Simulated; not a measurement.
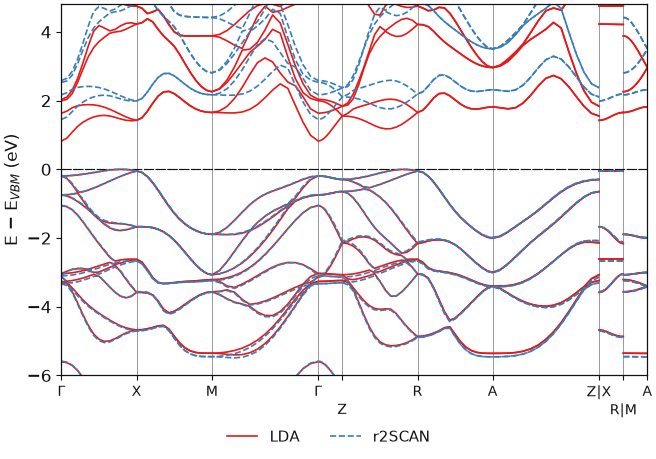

Band structures of GeS2, space group P4_2/nmc, 6 atoms in the cell, by two methods on the same cell. Each is counted from its own valence-band top.

**What changes from one method to the other?**

LDA gives a gap of 0.82 eV along the path and r2SCAN gives a gap of 1.45 eV along the path. Over the top 3 filled bands the two differ by 0.01 eV on average.

Settings. LDA: DFT LDA, scalar-relativistic, plane waves, PAW, no spin polarisation, 8×8×4 k mesh, 420 eV cutoff, Gaussian smearing of 0.02 eV. r2SCAN: DFT r2SCAN, scalar-relativistic, plane waves, PAW, no spin polarisation, 8×8×4 k mesh, 500 eV cutoff, Gaussian smearing of 0.02 eV.

Of two timed runs behind this (inputs of 6 atoms), the shorter took 2.3 min of wall time and the longer 2.8 min, on one thread of Intel Xeon Platinum 8259CL (Skylake/Cascade Lake). The hosts were shared, and the program was a development build.
